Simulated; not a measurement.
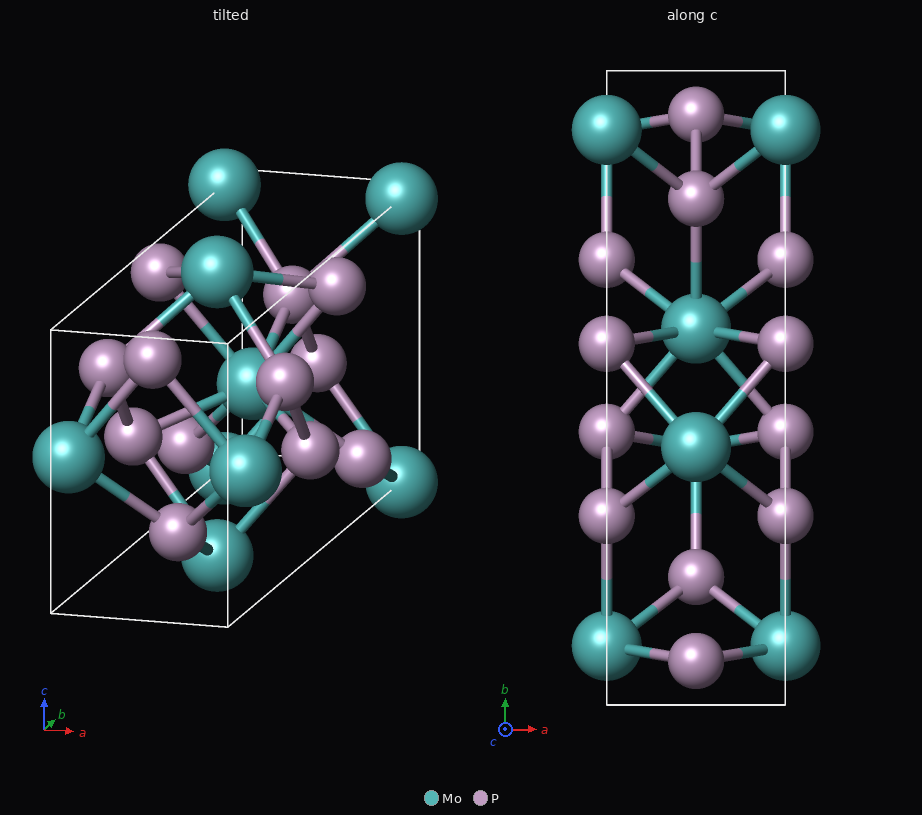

This ball-and-stick model is shown slightly off an axis and along the c axis. Thin lines show the conventional unit cell, with boundary atoms drawn in all their periodic places.

MoP₂, space group Cmc2_1 (No. 36), a = 3.161 Å, b = 11.225 Å, c = 5.007 Å, α = 90.00°, β = 90.00°, γ = 90.00°. The cell started as a structure listed in the Materials Project. Earlier steps of the study may have refined or changed the cell and positions. It was run through an electronic-structure code as a DFT input.

This one geometry was computed with an electronic-structure code (DFT, plane waves, PAW) at four levels of theory: r2SCAN, LDA, PBE and PBE with spin-orbit coupling.

Which level gives the highest pressure at this volume, and what does that say about its equilibrium volume?

Highest: PBE (0.0 GPa) and PBE with spin-orbit coupling (0.0 GPa), which points to the largest equilibrium volume. Lowest, with the smallest volume: LDA (-8.2 GPa). Levels within 0.5 GPa of each other can't be told apart.

How does the band gap change with the level of theory?

All levels give a metal.

Collect the results in a table.

| level | cutoff (eV) | k-mesh of the run's cell | gap (eV) | pressure (GPa) |
| --- | --- | --- | --- | --- |
| r2SCAN | 500 | 12×12×8 | metal | -1.1 |
| LDA | 420 | 12×12×8 | metal | -8.2 |
| PBE | 420 | 12×12×8 | metal | 0.0 |
| PBE with spin-orbit coupling | 420 | 12×12×8 | metal | 0.0 |

Gaps are taken on the k-mesh, the band path or extra points of each run.

Wall time of the runs with 6 atoms in the input: PBE single point, 2.4 min; LDA single point, 2.4 min; PBE single point with spin-orbit coupling, 4 min; r2SCAN single point, 4.1 min. They ran on 2 threads of Arm Neoverse V2. Launch command: `dft run input.yaml --threads 2 --pin off --max-ram 5120MiB --backend cpu --events-out ev --progress --plain --runs-dir out`. The times give a sense of scale, and aren't a controlled comparison. The hosts were shared, and the program was a development build.
